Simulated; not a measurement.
System: ZrO₂ (space group Fm-3m).

Computed with an electronic-structure code: plane-wave DFT, no spin polarisation; energies at scaled volumes of the given cell, shape and fractions fixed, counted from the fit's minimum, third-order Birch-Murnaghan fit. All runs: no spin polarisation.

```
       setting        value
        k mesh        9×9×9
   occupations  Fermi–Dirac
smearing width      0.05 eV
    potentials   built-in PAW
   wave cutoff       420 eV
density cutoff      1680 eV
```

Predict the pressure against volume, with one curve for each functional. The cases: BLYP + D4; RPBE.

The fitted equilibrium volumes, smallest first, are BLYP + D4 11.150, RPBE 11.381 Å³/atom. The fitted bulk moduli, smallest first, are RPBE 221.7, BLYP + D4 233.2 GPa. For BLYP + D4, the pressure falls from 20.92 GPa at volume 10.33 Å³/atom to −9.34 GPa at 11.65 Å³/atom, and changes sign near 11.15 Å³/atom. For RPBE, the pressure falls from 26.43 GPa at volume 10.33 Å³/atom to −4.94 GPa at 11.65 Å³/atom, and changes sign near 11.38 Å³/atom.

BLYP + D4:
```tsv
volume (Å³/atom)	pressure (GPa)
10.33	20.92
10.55	14.50
10.77	8.71
10.99	3.48
11.21	-1.24
11.43	-5.50
11.65	-9.34
```

RPBE:
```tsv
volume (Å³/atom)	pressure (GPa)
10.33	26.43
10.55	19.79
10.77	13.79
10.99	8.37
11.21	3.48
11.43	-0.95
11.65	-4.94
```

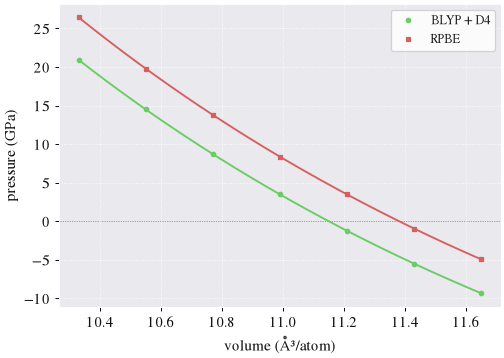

Caveats: the functional was run on potentials made for another functional.

Wall times with 3 atoms in the input: RPBE single point (7 runs), 0.69 to 1.1 s each; BLYP+D4 single point (7 runs), 0.92 to 1.3 s each; RPBE equation of state, 5.8 s; BLYP+D4 equation of state, 7.2 s. They ran on 2 threads of Arm Neoverse V1. The times give a sense of scale, and aren't a controlled comparison. The hosts were shared with other jobs. The program was a development build.
